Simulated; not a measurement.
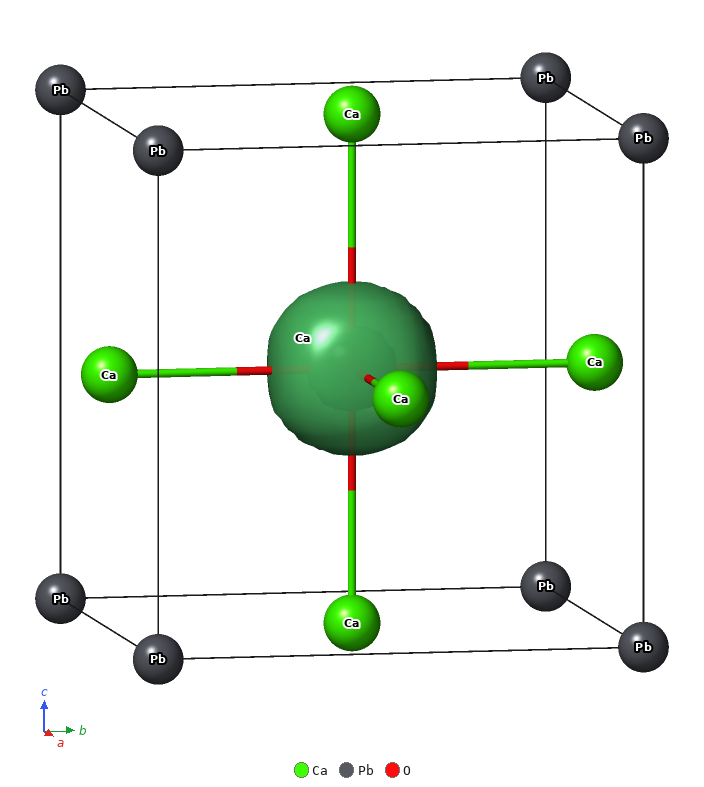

Figure. Ca3PbO. Isosurface of the ELF at 0.75 (green), seen slightly off an axis. Core shells and regions of very low density are left out. Sticks mark near contacts.

Space group P4/mmm; changed on purpose from its base cell (uniaxial strain along a, b, c and atoms relaxed: +3.0 %).

Theory: DFT PBEsol, scalar-relativistic, plane waves, PAW.

In a PAW calculation such maps are meaningful between the atoms, not at the nuclei.

```
Ca Pb O
1.0
     0.00000    4.77161    0.00000
     0.00000    0.00000    4.77161
     4.94342    0.00000    0.00000
Ca Pb O
3 1 1
Direct
  0.50000 0.50000 0.00000
  0.00000 0.50000 0.50000
  0.50000 0.00000 0.50000
  0.00000 0.00000 0.00000
  0.50000 0.50000 0.50000
```

### Identify the bonds, lone pairs and shells in this picture.

At this value the surface marks out one region wrapped around O (its valence shell), counted in one cell of 5 atoms. Any copies at cell faces, edges or corners count once. Profiles from the grid: Ca–O (2.39 Å): the ELF peaks at about 0.85 in the valence shell of O, 0.7 Å from its nucleus, and drops to about 0.05 between the two atoms: no shared electron pair shows on this line. Ca–Pb (3.37 Å): the ELF peaks at about 0.50 in the valence shell of Pb, 1.5 Å from its nucleus, and drops to about 0.10 between the two atoms: no shared electron pair shows on this line.

Run time: the PBEsol cell relaxation behind this (5 atoms in its input) took 65 s of wall time on one thread of Arm Neoverse V1, with a peak memory of 0.49 GiB. Command: `dft run input.yaml --threads 1 --pin off --max-ram 2560MiB --backend cpu --events-out ev --progress --plain --runs-dir out`. The host was shared with other jobs. The program was a development build.
